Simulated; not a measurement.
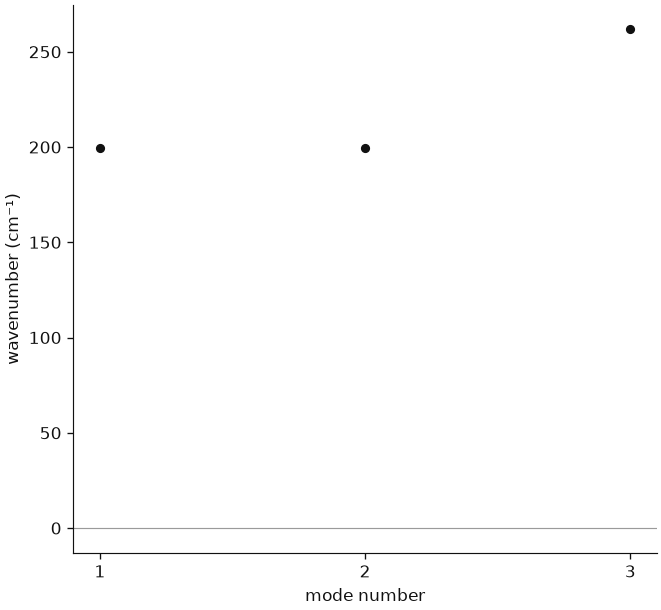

Calculation: harmonic phonon frequencies at the zone centre with atoms at rest in the given cell, without the long-range term of polar modes, the three translations left out, imaginary frequencies are negative; plane waves with PAW datasets, Γ-centred k mesh. Level: PBEsol, no spin polarisation.

```csv
setting,value
wave cutoff,420 eV
k mesh,18×18×10
occupations,Fermi–Dirac
smearing width,0.15 eV
pressure,0 GPa
phonon method,linear response
```

Starting cell:
```cif
data_structure
_symmetry_space_group_name_H-M 'P 1'
_symmetry_Int_Tables_number 1
_cell_length_a 2.6917
_cell_length_b 2.6917
_cell_length_c 4.2517
_cell_angle_alpha 90.000
_cell_angle_beta 90.000
_cell_angle_gamma 120.000
_cell_volume 26.68
loop_
_atom_site_label
_atom_site_type_symbol
_atom_site_fract_x
_atom_site_fract_y
_atom_site_fract_z
_atom_site_occupancy
Ru1 Ru 0.33333 0.66667 0.25000 1
Ru2 Ru 0.66667 0.33333 0.75000 1
```

Figure. Zone-centre optical phonon frequencies (the three acoustic modes are left out) for Ru, space group P6_3/mmc (No. 194).

No frequency is imaginary, so the structure is stable to these displacements (zone-boundary modes weren't tested here). The highest mode lies at 261.7 cm⁻¹. The optical modes lie at 199.6 (×2), 261.7 cm⁻¹.

Caveats: metal sensitive to the k mesh.

The PBEsol phonon run behind this needed 29 s of wall time on one thread of AMD EPYC 9R45 (Zen 5), with a peak memory of 1.1 GiB. Launch command: `dft run input.yaml --threads 1 --pin off --max-ram 3072MiB --backend cpu --events-out ev --progress --plain --runs-dir out`. The host was shared with other jobs. The program was a development build.
